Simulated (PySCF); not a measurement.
**MgO: GW calculation**

The run: GW calculation of MgO (Fm-3m, 2 atoms in the cell). Method and program: Kohn-Sham DFT of a periodic cell in Gaussian orbitals, PBE, pob-tzvp-rev2 (all-electron), evGW, no spin polarisation (PySCF 2.14.0).

The structure derives from a Materials Project entry.

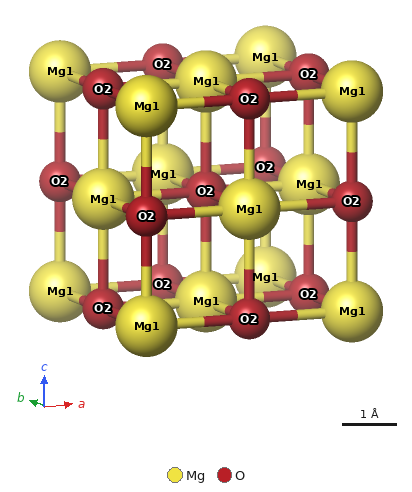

*The structure (ball-and-stick view of the cell 4 times as large as that of the calculation, set on its symmetry axes, seen slightly off an axis; atoms are numbered from 1 in the order of the input).*

Near neighbours in the crystal (not all of them lie inside the picture): Mg has 6 O at 2.10 Å; O has 6 Mg at 2.10 Å.

## Results in brief

```json
{"quantity": "outcome", "value": "converged"}
{"quantity": "space group (tolerance 0.01 Å)", "value": "Fm-3m (225)"}
{"quantity": "electrons in bands", "value": "20"}
{"quantity": "free energy", "value": "−7490.8984 eV"}
{"quantity": "total energy", "value": "−7490.8984 eV"}
{"quantity": "quasiparticle gap", "value": "8.72 eV"}
{"quantity": "Fermi energy of the self-consistent step", "value": "8.547 eV"}
{"quantity": "gap on the k-point mesh", "value": "4.70 eV"}
{"quantity": "hardware", "value": "4 threads of AMD EPYC (Zen 5), 16 GiB of memory available, shared host"}
{"quantity": "wall time", "value": "6.8 min (CPU time 7.9 min)"}
{"quantity": "peak memory", "value": "0.8 GiB"}
```

## Notes

Further notes kept with the run: QPE for k=# orbital=# not converged!. Notes on the run: Even tempered Gaussians are generated as DF auxbasis for  O Mg. Points of doubt noted for this run: coarse mesh; small mesh and basis. The k-point mesh may be coarse for a cell of this size, so the results may not be converged.

## The input
```python
import json
import numpy as np
from pyscf.pbc import gto, scf, dft, df

cell = gto.Cell()
cell.basis = 'pob-tzvp-rev2'
cell.fromfile('MgO.cif')
cell.exp_to_discard = 0.1
cell.precision = 1e-08
cell.max_memory = 5040  # MB
cell.verbose = 4
cell.build()

res = {}
kpts = cell.make_kpts([2, 2, 2])
mf = dft.KRKS(cell, kpts, xc='pbe')
mf = mf.density_fit()
mf.with_df._cderi = 'cderi.h5'  # three-centre integrals saved by an earlier run on this cell, basis and mesh
mf.conv_tol = 1e-08
mf.max_cycle = 60

mf.kernel()
res.update(converged=bool(mf.converged), e_tot=mf.e_tot, nelec=cell.nelectron, nao=cell.nao, mesh=list(map(int, cell.mesh)), a=cell.lattice_vectors().tolist(), coords=cell.atom_coords().tolist(),
           mo_energy=[np.real(x).tolist() for x in mf.mo_energy], mo_occ=[np.real(x).tolist() for x in mf.mo_occ])
res.update(kpts=cell.get_scaled_kpts(kpts).tolist())
res['parts'] = {k: float(np.real(v)) for k, v in mf.scf_summary.items() if np.isscalar(v)}
json.dump(res, open('results.json', 'w'))
if not mf.converged:
    raise SystemExit('SCF not converged')

print('levels (eV)')
for i, kp in enumerate(res['kpts'][:40]):
    print('k %7.4f %7.4f %7.4f  ' % tuple(kp), ' '.join('%.3f' % (x * 27.211386) for x in res['mo_energy'][i][:15]))

# Mulliken populations
dm, s = np.asarray(mf.make_rdm1()), np.asarray(mf.get_ovlp())
sites = cell.aoslice_by_atom()[:, 2:]
tot = np.einsum('kij,kji->i', dm, s).real / len(kpts)
res['mulliken'] = [cell.atom_charge(i) - tot[a0:a1].sum() for i, (a0, a1) in enumerate(sites)]
print('Mulliken charges', np.round(res['mulliken'], 5))

from pyscf.pbc.gw.krevgw import KREVGW
gw = KREVGW(mf, frozen=2)
gw.fc = True
gw.conv_tol = 1e-3
gw.max_cycle = 25
gw.kernel()
res['post_converged'] = bool(gw.converged)
res['qp'] = np.asarray(gw.mo_energy).real.tolist()
res['done'] = True
json.dump(res, open('results.json', 'w'))
```

## File MgO.cif
```
data_MgO
_cell_length_a 2.96560781
_cell_length_b 2.96560781
_cell_length_c 2.96560781
_cell_angle_alpha 60.00000000
_cell_angle_beta 60.00000000
_cell_angle_gamma 60.00000000
_space_group_name_H-M_alt 'P1'
_space_group_name_Hall 'P 1'
_space_group_IT_number 1
loop_
_space_group_symop_operation_xyz
'x,y,z'
loop_
_atom_site_label
_atom_site_type_symbol
_atom_site_symmetry_multiplicity
_atom_site_Wyckoff_symbol
_atom_site_fract_x
_atom_site_fract_y
_atom_site_fract_z
_atom_site_occupancy
Mg1 Mg 1 a 0.0000000000 0.0000000000 0.0000000000 1
O1 O 1 a 0.5000000000 0.5000000000 0.5000000000 1
```

Launch command:
```bash
OMP_NUM_THREADS=4 python -u run.py > log
```

## What the program printed
```
Discarded 0 diffused primitive functions, 0 contracted functions

******** <class 'pyscf.pbc.dft.krks.KRKS'> ********
method = KRKS
initial guess = minao
damping factor = 0
level_shift factor = 0
DIIS = <class 'pyscf.scf.diis.CDIIS'>
diis_start_cycle = 1
diis_space = 8
diis_damp = 0
SCF conv_tol = 1e-08
SCF conv_tol_grad = None
SCF max_cycles = 60
direct_scf = True
direct_scf_tol = 1e-13

******** PBC SCF flags ********
N kpts = 8
Exchange divergence treatment (exxdiv) = ewald
    madelung (= occupied orbital energy shift) = 0.2892468900084413
    Total energy shift due to Ewald probe charge = -1/2 * Nelec*madelung = -2.89246890008
DF object = <pyscf.pbc.df.df.GDF object>
XC functionals = pbe
small_rho_cutoff = 0
radial grids:
    Treutler-Ahlrichs [JCP 102, 346 (1995); DOI:10.1063/1.469408] (M4) radial grids

becke partition: Becke, JCP 88, 2547 (1988); DOI:10.1063/1.454033
pruning grids: <function nwchem_prune>
grids dens level: 3
symmetrized grids: False
atomic radii adjust function: <function treutler_atomic_radii_adjust>
Set gradient conv threshold to 0.0001

******** <class 'pyscf.pbc.df.rsdf_builder._RSNucBuilder'> ********
mesh = [11 11 11] (1331 PWs)
ke_cutoff = 15.712474366312904
omega = 0.49912281500776984
exclude_d_aux = False
exclude_dd_block = True
j2c_eig_always = False
has_long_range = True
tot grids = 32606
cell vol = 124.457982  sum(weights) = 124.430282
nelec by numeric integration = 19.999720361621094
init E= -277.046460097245
  HOMO = 0.194107308833  LUMO = 0.448525248157  gap/eV = 6.92306
nelec by numeric integration = 19.999897298910874
cycle= 1 E= -275.160304457831  delta_E= 1.89  |g|= 2.62  |ddm|= 51.7
  HOMO = 0.478329516887  LUMO = 0.554444571758  gap/eV = 2.07120
nelec by numeric integration = 19.99979098516154
cycle= 2 E= -274.968182520487  delta_E= 0.192  |g|= 3.91  |ddm|= 3.56
  HOMO = 0.30059220093  LUMO = 0.482948103634  gap/eV = 4.96216
nelec by numeric integration = 19.999860990703112
cycle= 3 E= -275.282853458327  delta_E= -0.315  |g|= 0.397  |ddm|= 2.12
  HOMO = 0.31558661405  LUMO = 0.488397211808  gap/eV = 4.70242
nelec by numeric integration = 19.999853417327664
cycle= 4 E= -275.285413523818  delta_E= -0.00256  |g|= 0.044  |ddm|= 0.309
  HOMO = 0.314337505913  LUMO = 0.487028577056  gap/eV = 4.69916
nelec by numeric integration = 19.99985326406492
cycle= 5 E= -275.285438227888  delta_E= -2.47e-05  |g|= 0.00379  |ddm|= 0.03
  HOMO = 0.314080182303  LUMO = 0.486855509953  gap/eV = 4.70146
nelec by numeric integration = 19.999853299918314
cycle= 6 E= -275.285438518765  delta_E= -2.91e-07  |g|= 4e-05  |ddm|= 0.00247
  HOMO = 0.314082035358  LUMO = 0.486855928492  gap/eV = 4.70142
nelec by numeric integration = 19.999853298754374
cycle= 7 E= -275.285438518804  delta_E= -3.86e-11  |g|= 1.49e-05  |ddm|= 6.06e-05
  HOMO = 0.314081317677  LUMO = 0.486855710084  gap/eV = 4.70143
```

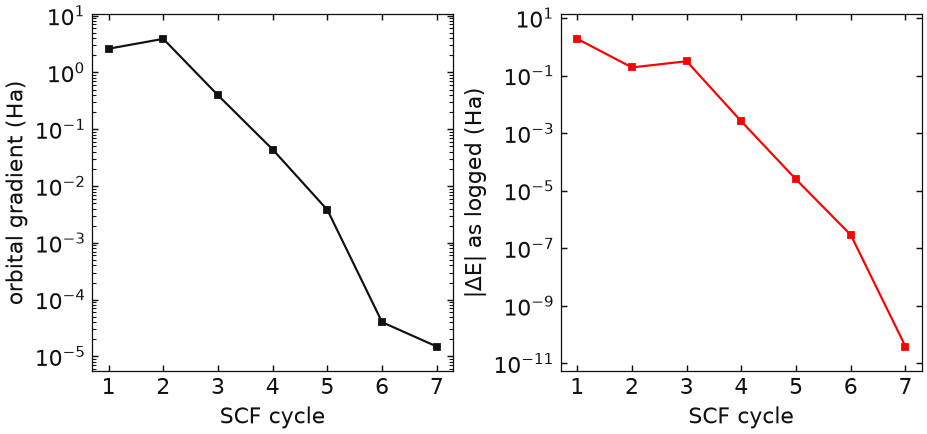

*Convergence of the self-consistent field: orbital gradient and size of the energy change against the SCF cycle.*

The residual falls almost steadily, with no more than small rises.

```
nelec by numeric integration = 19.999853299058998
Extra cycle  E= -275.285438518807  delta_E= -3.47e-12  |g|= 1.2e-05  |ddm|= 2.25e-05
converged SCF energy = -275.285438518807
levels (eV)
k  0.0000  0.0000  0.0000   -1242.247 -493.748 -64.218 -31.281 -31.281 -31.281 -8.813 8.546 8.547 8.547 13.248 24.326 24.329 24.329 30.535
k  0.0000  0.0000  0.5000   -1242.247 -493.747 -64.211 -31.369 -31.290 -31.290 -7.401 3.674 7.876 7.877 16.470 21.429 24.844 24.844 30.432
k  0.0000  0.5000 -0.0000   -1242.247 -493.747 -64.211 -31.369 -31.290 -31.290 -7.401 3.674 7.876 7.876 16.471 21.429 24.845 24.845 30.431
k  0.0000  0.5000  0.5000   -1242.247 -493.748 -64.207 -31.356 -31.310 -31.310 -7.155 4.230 7.110 7.111 17.916 18.322 22.009 27.638 27.640
k  0.5000  0.0000  0.0000   -1242.247 -493.747 -64.211 -31.369 -31.290 -31.289 -7.401 3.674 7.876 7.877 16.472 21.429 24.843 24.845 30.434
k  0.5000  0.0000  0.5000   -1242.247 -493.748 -64.207 -31.356 -31.310 -31.310 -7.155 4.230 7.110 7.111 17.915 18.322 22.009 27.640 27.641
k  0.5000  0.5000 -0.0000   -1242.247 -493.748 -64.207 -31.356 -31.310 -31.310 -7.155 4.230 7.110 7.111 17.915 18.322 22.009 27.640 27.641
k  0.5000  0.5000  0.5000   -1242.247 -493.747 -64.211 -31.369 -31.290 -31.289 -7.401 3.674 7.876 7.877 16.472 21.428 24.843 24.845 30.434
Mulliken charges [ 1.34852 -1.34852]

******** <class 'pyscf.pbc.gw.krevgw.KREVGW'> ********
method = KREVGW
GW nocc = 8, nvir = 27, nkpts = 8
frozen orbitals = 2
density-fitting for exchange = False
finite size corrections = True
grids for finite size corrections = False
broadening parameter = 5.000e-03
number of grids = 100
analytic continuation method = pade
imaginary frequency cutoff = 5.0
Pade points = 18
Pade step ratio = 0.667
max cycle = 25
density matrix convergence tolerance = 1.00e-03
DIIS space = 20
DIIS start cycle = 0
DIIS file = None

ETB for O: l = 0, exps = 0.71317402 * 2^n , n = 0..13
ETB for O: l = 1, exps = 0.514889491103639 * 2^n , n = 0..10
ETB for O: l = 2, exps = 0.37173422 * 2^n , n = 0..8
ETB for O: l = 3, exps = 0.5806330875778414 * 2^n , n = 0..4
ETB for O: l = 4, exps = 0.90692426 * 2^n , n = 0..0
ETB for Mg: l = 0, exps = 0.29013774 * 2^n , n = 0..14
ETB for Mg: l = 1, exps = 0.33041312248991683 * 2^n , n = 0..12
ETB for Mg: l = 2, exps = 0.37627932 * 2^n , n = 0..9
ETB for Mg: l = 3, exps = 0.4700173139431619 * 2^n , n = 0..4
ETB for Mg: l = 4, exps = 0.58710714 * 2^n , n = 0..0

WARN: Even tempered Gaussians are generated as DF auxbasis for  O Mg

Drop 0 primitive fitting functions
make aux basis, num shells = 84, num cGTOs = 284
auxcell.rcut 11.880184534224139

******** <class 'pyscf.pbc.df.rsdf_builder._RSGDFBuilder'> ********
mesh = [7 7 7] (343 PWs)
ke_cutoff = 5.6564907718726465
omega = 0.29302053497684893
exclude_d_aux = True
exclude_dd_block = True
j2c_eig_always = False
has_long_range = True
EVGW cycle= 1  |delta G|= 2.5665e-03

WARN: QPE for k=0 orbital=33 not converged!

WARN: QPE for k=0 orbital=34 not converged!

EVGW cycle= 2  |delta G|= 3.0346e-03
EVGW cycle= 3  |delta G|= 1.2282e-03
EVGW cycle= 4  |delta G|= 7.1222e-04
EVGW converged.
```
